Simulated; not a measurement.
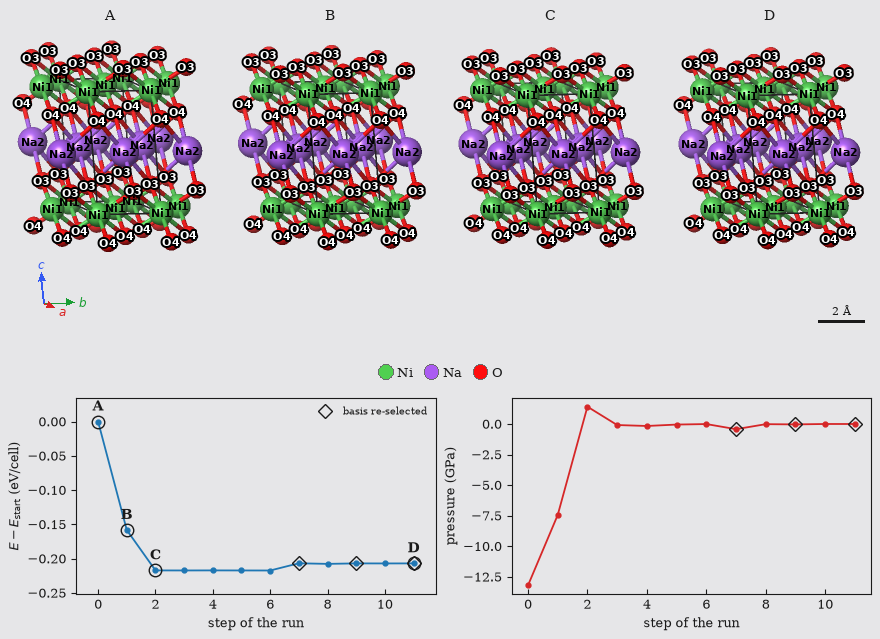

Frames of a relaxation of solid NaNiO2 (set up in C2/m), marked on the history of the run. A ball-and-stick model of the conventional cell (2 times the calculation's cell), seen slightly off an axis. Lengths and directions refer to the drawn axes.

The run lets cell and atoms move.

Computed with Kohn-Sham DFT of a periodic cell, LDA, built-in PAW.

Input
```yaml
crystal:
  lattice:
    - [2.665, -1.43, 0.0]
    - [2.665, 1.43, 0.0]
    - [-1.9576592612, 0.0, 5.2359975379]
  atoms:
    - { symbol: Ni, position: [0.0, 0.0, 0.0], spin: 1.0 }
    - { symbol: Na, position: [0.5, 0.5, 0.5] }
    - { symbol: O, position: [0.722, 0.722, 0.205] }
    - { symbol: O, position: [0.278, 0.278, 0.795] }
hamiltonian:
  xc: lda
  pseudopotentials: { kind: paw }
magnetization:
  spin_polarized: true
kpoints:
  mp_grid: { grid: [11, 11, 5] }
scf:
  occupations: { method: fermi_dirac, width: 0.05 }
output:
  forces: true
  stress: true
  write_density: true
  write_potential: true
  elf: true
  volumetric_format: npy
relax:
  f_tol: 0.01
  max_steps: 40
  cell: { stress_tol: 0.05 }
```

Command:
```bash
dft run input.yaml --threads 2 --pin off --max-ram 5632MiB --backend cpu --events-out ev --progress --plain --runs-dir out
```

Q: What happens along the run?

A: Over 8 accepted moves (11 points after the start) the energy falls by 0.207 eV per cell of the calculation. Largest force component: 1.4 eV/Å at the start, 0.00017 eV/Å at the end. The pressure goes from −13.20 to 0.00 GPa. The SCF was repeated 3 times at an unchanged geometry on a basis and grid sized afresh for the cell, which shifted the energy by 10.5 meV per cell of the calculation at most. The largest moves relative to the cell, 0.058 Å, are those of O3 and O4. O4 goes along [1 0 2]. Na and Ni stay in place. Cell: a 5.330 → 5.254 Å (−1.4 %), b 2.860 → 2.809 Å (−1.8 %), c 5.590 → 5.399 Å (−3.4 %). Volume −6.5 %. Among the contacts that change: Ni1–O3 1.952 → 1.877 Å, Ni1–O3 (another image) 2.168 → 2.099 Å, Na2–Na2 2.860 → 2.809 Å, Na2–Na2 (another image) 3.024 → 2.979 Å. Among the angles between lasting bonds that change: Ni1–O4–Na2 168.4° → 165.8°, O3–Ni1–O3 94.2° → 96.8°, O3–Ni1–O4 85.8° → 83.2°. The space group stays C2/m (No. 12). Energy changes below include the shifts from bases selected anew. From step 0 to 1: O atoms move most (0.03 Å), volume −3.2 %, energy −0.158 eV per cell of the calculation. From step 1 to 2: O atoms move most (0.03 Å), volume −3.9 %, energy −58.9 meV per cell of the calculation. From step 2 to 11: volume +0.4 %, energy +10.3 meV per cell of the calculation.

| step | E − E(0), meV/atom | largest force component, eV/Å | pressure, GPa | volume, Å³/atom | note |
| --- | --- | --- | --- | --- | --- |
| 0 | 0.00 | 1.3969 | -13.20 | 9.977 |  |
| 1 | -39.57 | 0.7210 | -7.45 | 9.663 |  |
| 2 | -54.30 | 0.1021 | 1.41 | 9.285 |  |
| 3 | -54.32 | 0.0170 | -0.09 | 9.346 |  |
| 4 | -54.30 | 0.0119 | -0.16 | 9.357 |  |
| 5 | -54.32 | 0.0037 | -0.05 | 9.359 |  |
| 6 | -54.33 | 0.0031 | -0.01 | 9.356 |  |
| 7 | -51.70 | 0.0048 | -0.43 | 9.356 | same geometry, new basis |
| 8 | -51.92 | 0.0008 | -0.02 | 9.328 |  |
| 9 | -51.74 | 0.0008 | -0.03 | 9.328 | same geometry, new basis |
| 10 | -51.76 | 0.0002 | 0.00 | 9.325 |  |
| 11 | -51.74 | 0.0002 | 0.00 | 9.325 | same geometry, new basis |

Limits of the set-up: only the magnetic order of this start and cell was tried (total moment 1.0 μB per cell).

Timing: the LDA cell relaxation behind this (4 atoms in its input) needed 41 s (wall time) on 2 threads of AMD EPYC 9R45 (Zen 5), with a peak memory of 0.61 GiB. The host was shared with other jobs. The program was a development build.
